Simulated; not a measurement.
**CoS: magnetic states**

Aim, for CoS: make a base run at the listed cell, then find which magnetic order is lowest.

Method: DFT PBE, scalar-relativistic, plane waves, PAW.

## (1) Starting point

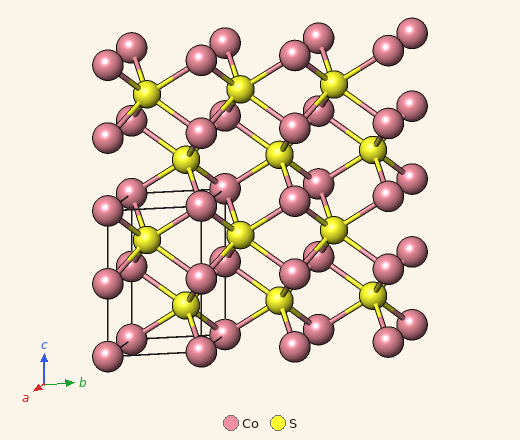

Start, viewed slightly off an axis; cobalt pink, sulfur yellow. 1×3×2 cells are drawn. Atoms on the faces are drawn again on the opposite ones.

Structure file:

```
Co S
1.0
     3.37700    0.00000    0.00000
    -1.68850    2.92457    0.00000
     0.00000    0.00000    5.15000
Co S
2 2
Direct
  0.00000 0.00000 0.00000
  0.00000 0.00000 0.50000
  0.33333 0.66667 0.25000
  0.66667 0.33333 0.75000
```

Source of the structure: the Crystallography Open Database. It is taken as it stands there.

## (2) Probe: one point at the start

Contents of input.yaml:

```yaml
crystal:
  lattice:
    - [3.3770009576, 0.0, 0.0]
    - [-1.6885004788, 2.9245686179, 0.0]
    - [0.0, 0.0, 5.15]
  atoms:
    - { symbol: Co, position: [0.0, 0.0, 0.0], spin: 3.0 }
    - { symbol: Co, position: [0.0, 0.0, 0.5], spin: 3.0 }
    - { symbol: S, position: [0.3333333333, 0.6666666667, 0.25] }
    - { symbol: S, position: [0.6666666667, 0.3333333333, 0.75] }
basis:
  ecutwfc: 420
kpoints:
  mp_grid: { grid: [6, 6, 4] }
hamiltonian:
  xc: pbe
scf:
  occupations: { method: gaussian, width: 0.1 }
output:
  forces: true
  stress: true
  eigenvalues: true
  populations: true
magnetization:
  spin_polarized: true
```

Launch:

```bash
dft run input.yaml --threads 1 --pin off --max-ram 2560MiB --backend cpu --events-out ev --progress --plain --runs-dir out
```

What it wrote, shortened:

```text
Warning: RAYON_NUM_THREADS=1 ignored (pool sized by the plan → 1); use --threads N
[...]
Pseudopotentials: kind: paw
Pseudopotential: Co, paw, valence charge 17, recommended cutoff 420 eV (normal), Co.paw
Pseudopotential: S, paw, valence charge 6, recommended cutoff 420 eV (normal), S.paw
Functional definition: PBE
[...]
Crystal: 4 atoms, lattice volume = 50.863 Å³
Basis set: ecut = 420 eV, 977 PW (Γ), exchange–correlation on 48×48×72 points (8 copies of the dense FFT grid, shifted against one another)
Bands: 32, of which v1, the nominal top of the filled ones, is band 23 counted from 1 (22 counted from 0)
Symmetry: 24 space group operations
Space group: P63/mmc (ITA 194), of the structure as read, at distance tolerance 3.7e-5 Å
Magnetic group: BNS 194.263 (UNI 1493), of the structure as read, at distance tolerance 3.7e-5 Å
k-points: 21 of 144
[...]
Starting moments: Σ|m| = 6 μB on 2 of 4 sites
[...]
SCF iter   1: F=—  HF=-12054.994831 eV  |F-HF|=—  |Δ(HF+E_count)|=         —  Δρ=1.45e-1 (↑1.45e-1 ↓1.26e-1)  dr2=4.78e-1  dr2_m=8.30e0  M=2.706 μB ∫|m|=2.818 μB  β_m=0.30  ethr=1.02e-3  ⟨swp⟩=1.0  Hψ=7308  notcnv=0
[...]
spin=Collinear: Kerker preconditioning applied to the charge; magnetization (m = ρ↑ − ρ↓) channel mixes plain (no charge-response kernel on spin).
[...]
SCF iter  15: F=-12057.531124 eV  HF=-12057.531124 eV  |F-HF|=8.91e-11  |Δ(HF+E_count)|=  4.44e-10  Δρ=5.34e-7 (↑5.34e-7 ↓1.53e-7)  dr2=1.20e-10  dr2_m=3.89e-11  M=0.000 μB ∫|m|=0.000 μB  ethr=2.73e-12  ⟨swp⟩=6.1  Hψ=4953  notcnv=0
[...]
WARN: the starting moments were not kept: the SCF closed with an absolute magnetisation of 5.0e-5 μB, where they sum to 6 μB in size (2 sites). That is at most 0.1 of that sum. Measured as dr2_m measures the in/out step, that magnetisation stands 3.0e-9 eV from none, at or under the [...]
SCF converged after 15 iterations
Magnetization: 0.0000 μB (23.0000 up, 23.0000 down)
Absolute magnetization: 0.0001 μB (∫|ρ↑−ρ↓|, with the PAW one-centre terms)
Spin contamination: 0.0000 ħ² per cell (⟨S²⟩ above its minimum at these occupations)
Per-site moments (μB) at R_I (Å): [(2.3937657617305024e-5, 0.96378881496253), (2.3937657617323665e-5, 0.96378881496253), (-2.9926635239661207e-7, 0.96378881496253), (-2.992663523338103e-7, 0.9637888149625301)]
Free energy (F): -12057.531124 eV
[...]
E sigma→0 (E₀):  -12057.522318 eV
Entropy (-TS):   -0.017611 eV (-4.403 meV/atom)
Fermi energy:    14.341454 eV
[...]
--- Forces (eV/Å), atoms counted from 1 ---
  atom   1  Co    -0.00000000    -0.00000000     0.00000000
  atom   2  Co     0.00000000    -0.00000000     0.00000000
  atom   3  S      0.00000000    -0.00000000     0.00000000
  atom   4  S     -0.00000000     0.00000000     0.00000000
[...]
--- Stress (GPa, compression-positive) ---
       -3.362986      -0.000000       0.000000
        0.000000      -3.362986       0.000000
        0.000000       0.000000      -2.714946
  P = ⅓ Tr σ = -3.1470 GPa (-31.470 kbar)
--- Band table (eV; the first three rows and the last of 42) ---
[...]
--- Löwdin populations: 4 sites ---
  site symbol       q [e]    m [muB]
     0     Co     16.5166     0.0000
     1     Co     16.5166     0.0000
     2      S      6.2456     0.0000
     3      S      6.2456     0.0000
  spilling = 0.010340 (of n_electrons = 46.000000)
```

Wall time 9.7 s (1 thread of Arm Neoverse V1, shared host); peak memory 0.35 GiB.

Site by site:

| atom | Löwdin electrons |
| --- | --- |
| Co1 | 16.52 |
| Co2 | 16.52 |
| S3 | 6.25 |
| S4 | 6.25 |

The Löwdin counts miss 0.48 of the 46 electrons, which the atomic orbitals do not span, so they are no charges.

Read-out: pressure -3.1 GPa, largest force 0.00 eV/Å, gap on this mesh none (metal). The gap decides the next run's mesh: 15×15×8 points.

## (3) The base run

Contents of input.yaml:

```yaml
crystal:
  lattice:
    - [3.3770009576, 0.0, 0.0]
    - [-1.6885004788, 2.9245686179, 0.0]
    - [0.0, 0.0, 5.15]
  atoms:
    - { symbol: Co, position: [0.0, 0.0, 0.0] }
    - { symbol: Co, position: [0.0, 0.0, 0.5] }
    - { symbol: S, position: [0.3333333333, 0.6666666667, 0.25] }
    - { symbol: S, position: [0.6666666667, 0.3333333333, 0.75] }
basis:
  ecutwfc: 420
kpoints:
  mp_grid: { grid: [15, 15, 8] }
hamiltonian:
  xc: pbe
scf:
  occupations: { method: gaussian, width: 0.1 }
output:
  forces: true
  stress: true
  eigenvalues: true
  populations: true
  write_density: true
  write_potential: true
  elf: true
  volumetric_format: npy
```

Launch:

```bash
dft run input.yaml --threads 1 --pin off --max-ram 2560MiB --backend cpu --events-out ev --progress --plain --runs-dir out
```

What it wrote, shortened:

```text
Warning: RAYON_NUM_THREADS=1 ignored (pool sized by the plan → 1); use --threads N
[...]
[... 4 set-up lines as earlier in the session ...]
[...]
Crystal: 4 atoms, lattice volume = 50.863 Å³
Basis set: ecut = 420 eV, 977 PW (Γ), exchange–correlation on 48×48×72 points (8 copies of the dense FFT grid, shifted against one another)
Bands: 28, of which v1, the nominal top of the filled ones, is band 23 counted from 1 (22 counted from 0)
[... 2 set-up lines as earlier in the session ...]
k-points: 135 of 1800
[...]
SCF iter   1: F=—  HF=-12057.532238 eV  |F-HF|=—  |Δ(HF+E_count)|=         —  Δρ=5.68e-3  dr2=6.75e-3  ethr=1.77e-3  ⟨swp⟩=5.1  Hψ=15607  notcnv=0
[...]
SCF converged after 6 iterations
Free energy (F): -12057.531999 eV
[...]
E sigma→0 (E₀):  -12057.524575 eV
Entropy (-TS):   -0.014848 eV (-3.712 meV/atom)
Fermi energy:    14.410850 eV
[...]
--- Forces (eV/Å), atoms counted from 1 ---
  atom   1  Co     0.00000000    -0.00000000    -0.00000000
  atom   2  Co     0.00000000    -0.00000000     0.00000000
  atom   3  S     -0.00000000    -0.00000000     0.00000000
  atom   4  S     -0.00000000     0.00000000     0.00000000
[...]
--- Stress (GPa, compression-positive) ---
       -3.423274       0.000000       0.000000
        0.000000      -3.423274       0.000000
        0.000000       0.000000      -2.722360
  P = ⅓ Tr σ = -3.1896 GPa (-31.896 kbar)
--- Band table (eV; the first three rows and the last of 135) ---
[...]
--- Löwdin populations: 4 sites ---
  site symbol       q [e]
     0     Co     16.5171
     1     Co     16.5171
     2      S      6.2449
     3      S      6.2449
  spilling = 0.010348 (of n_electrons = 46.000000)
```

It took 13 s on 1 thread of Arm Neoverse V1, shared host; peak memory 0.41 GiB.

Site by site:

| atom | Löwdin electrons |
| --- | --- |
| Co1 | 16.52 |
| Co2 | 16.52 |
| S3 | 6.24 |
| S4 | 6.24 |

The Löwdin counts miss 0.48 of the 46 electrons, which the atomic orbitals do not span, so they are no charges.

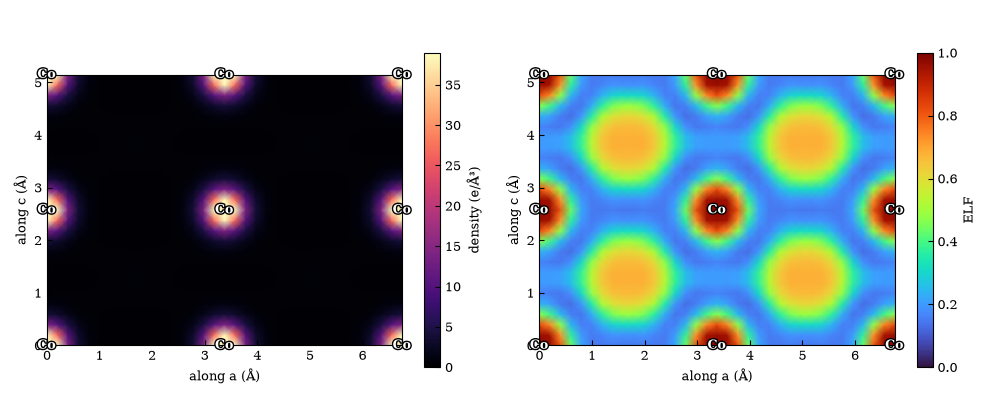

Density (left) and ELF (right) in a lattice plane of the grid's cell (edges 3.38 and 5.15 Å, at 0.000 of the third edge), which holds Co. Only atoms in the plane are labelled; the density scale stops at 38.97 e/Å³. Both are smooth fields of the valence electrons: close to the nuclei they are not physical.

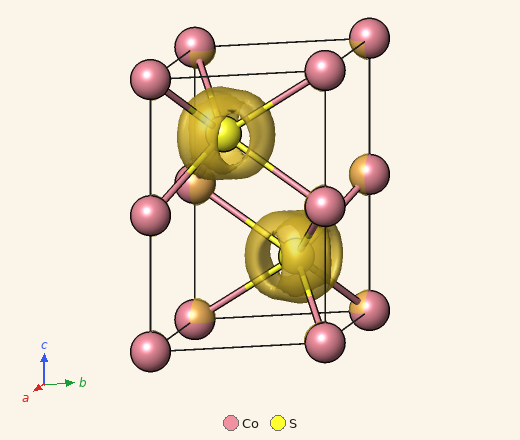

Surface of ELF = 0.80, drawn in one cell.

Maxima of ELF outside the ion cores: 0.86 on the S–Co line, 0.8 Å from S.

Read-out: -3014.3811 eV/atom at zero smearing, pressure -3.19 GPa and no gap on the mesh.

## (4) Start: large parallel starting moments

Contents of input.yaml:

```yaml
crystal:
  lattice:
    - [3.3770009576, 0.0, 0.0]
    - [-1.6885004788, 2.9245686179, 0.0]
    - [0.0, 0.0, 5.15]
  atoms:
    - { symbol: Co, position: [0.0, 0.0, 0.0], spin: 4.5 }
    - { symbol: Co, position: [0.0, 0.0, 0.5], spin: 4.5 }
    - { symbol: S, position: [0.3333333333, 0.6666666667, 0.25] }
    - { symbol: S, position: [0.6666666667, 0.3333333333, 0.75] }
basis:
  ecutwfc: 420
kpoints:
  mp_grid: { grid: [15, 15, 8] }
hamiltonian:
  xc: pbe
scf:
  occupations: { method: gaussian, width: 0.1 }
  lower_state_search: "off"
output:
  forces: true
  stress: true
  eigenvalues: true
  populations: true
magnetization:
  spin_polarized: true
```

Launch:

```bash
dft run input.yaml --threads 1 --pin off --max-ram 2560MiB --backend cpu --events-out ev --progress --plain --runs-dir out
```

What it wrote, shortened:

```text
Warning: RAYON_NUM_THREADS=1 ignored (pool sized by the plan → 1); use --threads N
[...]
[... 4 set-up lines as earlier in the session ...]
[...]
Crystal: 4 atoms, lattice volume = 50.863 Å³
Basis set: ecut = 420 eV, 977 PW (Γ), exchange–correlation on 48×48×72 points (8 copies of the dense FFT grid, shifted against one another)
Bands: 33, of which v1, the nominal top of the filled ones, is band 23 counted from 1 (22 counted from 0)
[... 2 set-up lines as earlier in the session ...]
Magnetic group: BNS 194.263 (UNI 1493), of the structure as read, at distance tolerance 3.7e-5 Å
k-points: 135 of 1800
[...]
Starting moments: Σ|m| = 9 μB on 2 of 4 sites
[...]
WARN: the starting moments were not kept: the SCF closed with an absolute magnetisation of 5.1e-6 μB, where they sum to 9 μB in size (2 sites). That is at most 0.1 of that sum. Measured as dr2_m measures the in/out step, that magnetisation stands 3.0e-11 eV from none, at or under the [...]
Per-site moments (μB) at R_I (Å): [(2.3719380390623413e-6, 0.96378881496253), (2.371938039063442e-6, 0.96378881496253), (4.781851267961515e-8, 0.96378881496253), (4.781851248150123e-8, 0.9637888149625301)]
Free energy (F): -12057.531999 eV
[...]
E sigma→0 (E₀):  -12057.524575 eV
Entropy (-TS):   -0.014848 eV (-3.712 meV/atom)
Fermi energy:    14.410974 eV
[...]
--- Forces (eV/Å), atoms counted from 1 ---
  atom   1  Co    -0.00000000    -0.00000000    -0.00000000
  atom   2  Co     0.00000000     0.00000000     0.00000000
  atom   3  S      0.00000000    -0.00000000     0.00000000
  atom   4  S      0.00000000     0.00000000     0.00000000
[...]
--- Stress (GPa, compression-positive) ---
       -3.424017       0.000000       0.000000
        0.000000      -3.424017       0.000000
        0.000000       0.000000      -2.723096
  P = ⅓ Tr σ = -3.1904 GPa (-31.904 kbar)
--- Band table (eV; the first three rows and the last of 270) ---
[...]
--- Löwdin populations: 4 sites ---
  site symbol       q [e]    m [muB]
     0     Co     16.5171     0.0000
     1     Co     16.5171     0.0000
     2      S      6.2449     0.0000
     3      S      6.2449     0.0000
  spilling = 0.010348 (of n_electrons = 46.000000)
```

Run time: 62 s. Hardware: 1 thread of Arm Neoverse V1, shared host; peak memory 0.53 GiB.

This run gives -3014.3811 eV/atom at zero smearing, pressure -3.19 GPa and no gap on the mesh. The moments have vanished. The log warns that the starting moments were lost.

## (5) Start: antiferromagnetic in the cell, signs +-

input.yaml, as its differences from that of step 4:

```diff
@@ -6,4 +6,4 @@
   atoms:
-    - { symbol: Co, position: [0.0, 0.0, 0.0], spin: 4.5 }
-    - { symbol: Co, position: [0.0, 0.0, 0.5], spin: 4.5 }
+    - { symbol: Co, position: [0.0, 0.0, 0.0], spin: 3.0 }
+    - { symbol: Co, position: [0.0, 0.0, 0.5], spin: -3.0 }
     - { symbol: S, position: [0.3333333333, 0.6666666667, 0.25] }
```

Launch:

```bash
dft run input.yaml --threads 1 --pin off --max-ram 2560MiB --backend cpu --events-out ev --progress --plain --runs-dir out
```

What it wrote, shortened:

```text
Warning: RAYON_NUM_THREADS=1 ignored (pool sized by the plan → 1); use --threads N
[...]
[... 4 set-up lines as earlier in the session ...]
[...]
Crystal: 4 atoms, lattice volume = 50.863 Å³
Basis set: ecut = 420 eV, 977 PW (Γ), exchange–correlation on 48×48×72 points (8 copies of the dense FFT grid, shifted against one another)
Bands: 32, of which v1, the nominal top of the filled ones, is band 23 counted from 1 (22 counted from 0)
Symmetry: 12 space group operations
Space group: P-3m1 (ITA 164), of the structure as read, at distance tolerance 3.7e-5 Å
Magnetic group: BNS 194.269 (UNI 1499), of the structure as read, at distance tolerance 3.7e-5 Å
k-points: 192 of 1800
[...]
Starting moments: Σ|m| = 6 μB on 2 of 4 sites
[...]
WARN: the starting moments were not kept: the SCF closed with an absolute magnetisation of 3.3e-6 μB, where they sum to 6 μB in size (2 sites). That is at most 0.1 of that sum. Measured as dr2_m measures the in/out step, that magnetisation stands 5.9e-12 eV from none, at or under the [...]
Per-site moments (μB) at R_I (Å): [(-2.7493563858507335e-7, 0.96378881496253), (4.644121712987754e-7, 0.96378881496253), (3.7483670933220496e-8, 0.96378881496253), (3.748367103472058e-8, 0.96378881496253)]
Free energy (F): -12057.531999 eV
[...]
E sigma→0 (E₀):  -12057.524575 eV
Entropy (-TS):   -0.014848 eV (-3.712 meV/atom)
Fermi energy:    14.410974 eV
[...]
--- Forces (eV/Å), atoms counted from 1 ---
  atom   1  Co     0.00000000     0.00000000     0.00000000
  atom   2  Co     0.00000000     0.00000000     0.00000000
  atom   3  S      0.00000000    -0.00000000    -0.00000763
  atom   4  S      0.00000000     0.00000000     0.00000763
[...]
--- Stress (GPa, compression-positive) ---
       -3.424044       0.000000      -0.000000
       -0.000000      -3.424044      -0.000000
        0.000000      -0.000000      -2.723145
  P = ⅓ Tr σ = -3.1904 GPa (-31.904 kbar)
--- Band table (eV; the first three rows and the last of 384) ---
[...]
--- Löwdin populations: 4 sites ---
  site symbol       q [e]    m [muB]
     0     Co     16.5171    -0.0000
     1     Co     16.5171     0.0000
     2      S      6.2449     0.0000
     3      S      6.2449     0.0000
  spilling = 0.010348 (of n_electrons = 46.000000)
```

It took 70 s on 1 thread of Arm Neoverse V1, shared host; peak memory 0.65 GiB.

This run gives -3014.3811 eV/atom at zero smearing, pressure -3.19 GPa and no gap on the mesh. The moments have vanished. The log warns that the starting moments were lost.

## (6) The magnetic starts in order of energy

All runs keep the base geometry. Signs run over the atoms with starting moments. Energies are extrapolated to zero smearing. The moments by site are integrated in spheres around the atoms, sized by the neighbour distance.

| start | ends | energy above the lowest (meV/atom) | site moments (μB) | gap on the mesh (eV) | pressure (GPa) | CPU time |
| --- | --- | --- | --- | --- | --- | --- |
| no spin | non-magnetic (imposed) | 0.00 | none | metal | -3.2 | 13 s |
| large parallel starting moments | non-magnetic | 0.00 | none over 0.05 | metal | -3.2 | 62 s |
| antiferromagnetic in the cell, signs +- | non-magnetic | 0.00 | none over 0.05 | metal | -3.2 | 70 s |

## (7) Summary of results

| quantity | value |
| --- | --- |
| base run | pressure -3.2 GPa, largest force 0.00 eV/Å, no gap on the mesh |
| magnetic state | non-magnetic from all starts in the table |

What this shows: No start in the table keeps a moment.
